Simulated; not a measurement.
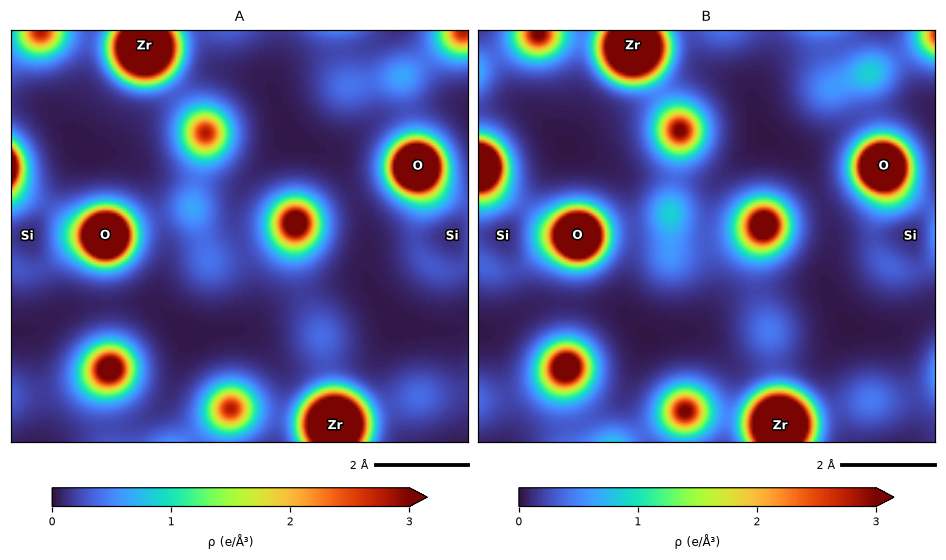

ZrSiO4. The valence pseudo-density of two cells that differ in size and shape, on the (111) plane of each (indices in the axes of the calculation cell), at one length scale and on one colour scale; one has 10.9 and the other 11.9 Å³ an atom.

Level of theory: DFT PBEsol, scalar-relativistic, plane waves, PAW.

The density is the valence pseudo-density of a PAW calculation; it isn't the true density close to the nuclei.

The larger cell:

```
CELL_PARAMETERS angstrom
-3.40472 3.40472 3.07579
3.40472 -3.40472 3.07579
3.40472 3.40472 -3.07579
ATOMIC_POSITIONS crystal
Zr 0.75000 0.25000 0.50000
Zr 0.00000 0.00000 0.00000
Si 0.25000 0.75000 0.50000
Si 0.50000 0.50000 0.00000
O 0.13458 0.31897 0.81561
O 0.06897 0.75336 0.68439
O 0.50336 0.31897 0.18439
O 0.06897 0.38458 0.31561
O 0.61542 0.93103 0.68439
O 0.68103 0.86542 0.18439
O 0.24664 0.93103 0.31561
O 0.68103 0.49664 0.81561
```

The smaller cell: a = 5.632 Å, b = 5.632 Å, c = 5.632 Å, α = 102.76°, β = 102.76°, γ = 123.93°.

**Which is the denser cell? Describe the effect of the change.**

Panel B is the smaller cell, by 8 % in volume. From the larger cell to the smaller, Si–O goes from 1.68 to 1.61 Å, and the density at its midpoint from 1.1 to 1.3 e/Å³; the pressure goes from −17 to 10 GPa.

PAW datasets: the set soft_1.

Timing: two timed runs behind this (PBEsol single point; inputs of 12 atoms) took 12 s of wall time each, on 4 threads of Arm Neoverse N1. Launch command: `dft run input.yaml --threads 4 --pin off --max-ram 8192MiB --backend cpu --events-out ev --progress --plain --runs-dir out`. The hosts were shared, and the program was a development build.
